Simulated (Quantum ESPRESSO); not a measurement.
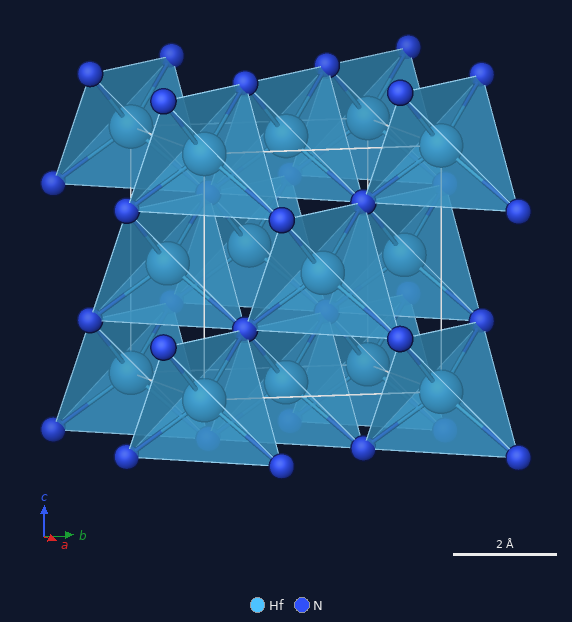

**Figure 1.** The structure (polyhedral view of the cell 4 times as large as that of the calculation, set on its symmetry axes, seen slightly off an axis; polyhedra are completed across the faces of the cell). An atom can appear more than once, as a periodic image.

## Single-point calculation, with input and output: HfN

The run: single-point calculation of HfN (2 atoms in the cell). Method and program: Kohn-Sham DFT of a periodic cell, r2SCAN, SG15 PBE 1.2, no spin polarisation (Quantum ESPRESSO 7.5).

The structure derives from a Materials Project entry. The volume is scaled by 0.96.

### The input
```
&CONTROL
  calculation = 'scf'
  prefix = 'pwscf'
  outdir = './tmp'
  pseudo_dir = './pseudo'
  tstress = .true.
  disk_io = 'nowf'
/
&SYSTEM
  ibrav = 0
  nat = 2
  ntyp = 2
  ecutwfc = 88
  nbnd = 23
  input_dft = 'r2scan'
  occupations = 'smearing'
  smearing = 'fd'
  degauss = 0.00367493
  nosym = .true.
  nr1 = 40
  nr2 = 40
  nr3 = 40
/
&ELECTRONS
  conv_thr = 1d-08
  electron_maxstep = 120
  mixing_beta = 0.5
/
ATOMIC_SPECIES
Hf   178.4900 Hf_ONCV_PBE-1.2.upf
N     14.0070 N_ONCV_PBE-1.2.upf
CELL_PARAMETERS angstrom
   0.0000000000    2.4216446627    2.4216446627
   2.4216446627    0.0000000000    2.4216446627
   2.4216446627    2.4216446627    0.0000000000
ATOMIC_POSITIONS crystal
Hf     0.0000000000    0.0000000000    0.0000000000
N      0.2500000000    0.2500000000    0.2500000000
K_POINTS automatic
7 7 7 0 0 0
```

Run on 2 threads of Intel Xeon (Granite Rapids), 192 GiB of memory available, shared host.

Launch command:
```bash
OMP_NUM_THREADS=1 mpirun -n 2 pw.x -nk 2 -in pw.in > pw.out
```

### What the program printed
```
This program is part of the open-source Quantum ESPRESSO suite
     for quantum simulation of materials; please cite
         "P. Giannozzi et al., J. Phys.:Condens. Matter 21 395502 (2009);
         "P. Giannozzi et al., J. Phys.:Condens. Matter 29 465901 (2017);
         "P. Giannozzi et al., J. Chem. Phys. 152 154105 (2020);
          URL
     in publications or presentations arising from this work. More details at

     IMPORTANT: XC functional enforced from input :
     Exchange-correlation= R2SCAN
                           (   0   0   0   0   0 497 498)
     Any further DFT definition will be discarded
     Please, verify this is what you really want

     K-points division:     npool     =       2
     Subspace diagonalization in iterative solution of the eigenvalue problem:
     a serial algorithm will be used

     G-vector sticks info
     --------------------
     sticks:   dense  smooth     PW     G-vecs:    dense   smooth      PW
     Sum        1027    1027    313                21331    21331    3647

     Using Slab Decomposition

     bravais-lattice index     =            0
     lattice parameter (alat)  =       6.4718  a.u.
     unit-cell volume          =     191.6716 (a.u.)^3
     number of atoms/cell      =            2
     number of atomic types    =            2
     number of electrons       =        31.00
     number of Kohn-Sham states=           23
     kinetic-energy cutoff     =      88.0000  Ry
     charge density cutoff     =     352.0000  Ry
     scf convergence threshold =      1.0E-08
     mixing beta               =       0.5000
     number of iterations used =            8  plain     mixing
     Exchange-correlation= R2SCAN
                           (   0   0   0   0   0 497 498)

     celldm(1)=   6.471788  celldm(2)=   0.000000  celldm(3)=   0.000000
     celldm(4)=   0.000000  celldm(5)=   0.000000  celldm(6)=   0.000000

     crystal axes: (cart. coord. in units of alat)
               a(1) = (   0.000000   0.707107   0.707107 )
               a(2) = (   0.707107   0.000000   0.707107 )
               a(3) = (   0.707107   0.707107   0.000000 )

     reciprocal axes: (cart. coord. in units 2 pi/alat)
               b(1) = ( -0.707107  0.707107  0.707107 )
               b(2) = (  0.707107 -0.707107  0.707107 )
               b(3) = (  0.707107  0.707107 -0.707107 )

     PseudoPot. # 1 for Hf read from file:
     Hf_ONCV_PBE-1.2.upf
     Pseudo is Norm-conserving, Zval = 26.0
     Generated using ONCVPSP code by D. R. Hamann
     Using radial grid of  602 points,  8 beta functions with:
                l(1) =   0
                l(2) =   0
                l(3) =   1
                l(4) =   1
                l(5) =   2
                l(6) =   2
                l(7) =   3
                l(8) =   3

     PseudoPot. # 2 for N  read from file:
     N_ONCV_PBE-1.2.upf
     Pseudo is Norm-conserving, Zval =  5.0
     Generated using ONCVPSP code by D. R. Hamann
     Using radial grid of  602 points,  4 beta functions with:
                l(1) =   0
                l(2) =   0
                l(3) =   1
                l(4) =   1

     atomic species   valence    mass     pseudopotential
     Hf               26.00   178.49000     Hf( 1.00)
     N                 5.00    14.00700     N ( 1.00)

     No symmetry found

   Cartesian axes

     site n.     atom                  positions (alat units)
         1        Hf     tau(   1) = (   0.0000000   0.0000000   0.0000000  )
         2        N      tau(   2) = (   0.3535534   0.3535534   0.3535534  )

     number of k points=   172  Fermi-Dirac smearing, width (Ry)=  0.0037

     Number of k-points >= 100: set verbosity='high' to print them.

     Dense  grid:    21331 G-vectors     FFT dimensions: (  40,  40,  40)

     WARNING: libxc functional with ID  497 depends
      on external parameters: check the user_guide of
      QE if you need to modify them or to check their
      default values.

     WARNING: libxc functional with ID  498 depends
      on external parameters: check the user_guide of
      QE if you need to modify them or to check their
      default values.

     Initial potential from superposition of free atoms

     starting charge      30.8759, renormalised to      31.0000
     Starting wfcs are random

     Self-consistent Calculation

     iteration #  1     ecut=    88.00 Ry     beta= 0.50
     Davidson diagonalization with overlap
     ethr =  1.00E-02,  avg # of iterations = 10.9

     total energy              =    -465.90076995 Ry
     estimated scf accuracy    <      65.02145143 Ry

     iteration #  2     ecut=    88.00 Ry     beta= 0.50
     Davidson diagonalization with overlap
     ethr =  1.00E-02,  avg # of iterations =  1.2

     total energy              =    -466.18616727 Ry
     estimated scf accuracy    <      20.22487309 Ry

     iteration #  3     ecut=    88.00 Ry     beta= 0.50
     Davidson diagonalization with overlap
     ethr =  1.00E-02,  avg # of iterations =  1.4

     total energy              =    -466.20956418 Ry
     estimated scf accuracy    <       2.33958354 Ry

     iteration #  4     ecut=    88.00 Ry     beta= 0.50
     Davidson diagonalization with overlap
     ethr =  7.55E-03,  avg # of iterations =  1.0

     total energy              =    -466.31803783 Ry
     estimated scf accuracy    <       0.01569036 Ry

     iteration #  5     ecut=    88.00 Ry     beta= 0.50
     Davidson diagonalization with overlap
     ethr =  5.06E-05,  avg # of iterations =  3.0

     total energy              =    -466.31938688 Ry
     estimated scf accuracy    <       0.00795106 Ry

     iteration #  6     ecut=    88.00 Ry     beta= 0.50
     Davidson diagonalization with overlap
     ethr =  2.56E-05,  avg # of iterations =  1.1

     total energy              =    -466.31932640 Ry
     estimated scf accuracy    <       0.00330487 Ry

     iteration #  7     ecut=    88.00 Ry     beta= 0.50
     Davidson diagonalization with overlap
     ethr =  1.07E-05,  avg # of iterations =  1.7

     total energy              =    -466.31936734 Ry
     estimated scf accuracy    <       0.00016810 Ry

     iteration #  8     ecut=    88.00 Ry     beta= 0.50
     Davidson diagonalization with overlap
     ethr =  5.42E-07,  avg # of iterations =  2.0

     total energy              =    -466.31936856 Ry
     estimated scf accuracy    <       0.00001184 Ry

     iteration #  9     ecut=    88.00 Ry     beta= 0.50
     Davidson diagonalization with overlap
     ethr =  3.82E-08,  avg # of iterations =  1.0

     total energy              =    -466.31936870 Ry
     estimated scf accuracy    <       0.00000066 Ry

     iteration # 10     ecut=    88.00 Ry     beta= 0.50
     Davidson diagonalization with overlap
     ethr =  2.13E-09,  avg # of iterations =  1.5

     total energy              =    -466.31936873 Ry
     estimated scf accuracy    <       0.00000004 Ry

     iteration # 11     ecut=    88.00 Ry     beta= 0.50
     Davidson diagonalization with overlap
     ethr =  1.30E-10,  avg # of iterations =  1.7

     End of self-consistent calculation

     Number of k-points >= 100: set verbosity='high' to print the bands.

     the Fermi energy is    21.7003 ev

!    total energy              =    -466.31936874 Ry
     estimated scf accuracy    <          2.7E-09 Ry
     smearing contrib. (-TS)   =      -0.00029138 Ry
     internal energy E=F+TS    =    -466.31907736 Ry

     The total energy is F=E-TS. E is the sum of the following terms:
     one-electron contribution =    -166.71715633 Ry
     hartree contribution      =     116.85474986 Ry
     xc contribution           =     -42.51564186 Ry
     ewald contribution        =    -373.94102903 Ry

     convergence has been achieved in  11 iterations

     Computing stress (Cartesian axis) and pressure

          total   stress  (Ry/bohr**3)                   (kbar)     P=       -1.70
  -0.00001154   0.00000002   0.00000001           -1.70        0.00        0.00
   0.00000002  -0.00001154  -0.00000000            0.00       -1.70       -0.00
   0.00000001  -0.00000000  -0.00001154            0.00       -0.00       -1.70

=------------------------------------------------------------------------------=
   JOB DONE.
=------------------------------------------------------------------------------=
```

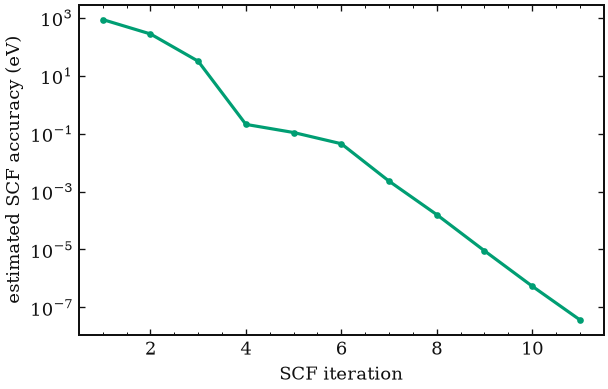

**Figure 2.** Convergence of the self-consistent field: estimated SCF accuracy against the iteration. The field takes 11 iterations in all.

### Summary

| quantity | value |
| --- | --- |
| outcome | converged |
| space group (tolerance 0.01 Å) | F-43m (216) |
| electrons treated | 31 |
| free energy | −6344.5982 eV |
| Fermi energy | 21.700 eV |
| gap on the k-point mesh | none (metallic) |
| pressure | −0.17 GPa |
| wall time | 3 min (CPU time 5.7 min) |
| peak memory | 0.3 GiB |

### Notes

Further notes kept with the run: potentials made for another functional. Points of doubt noted for this run: coarse mesh; potentials made for another functional. Spin–orbit coupling is left out, which matters for Hf. The cell holds an odd number of electrons but the run has no spin polarisation.
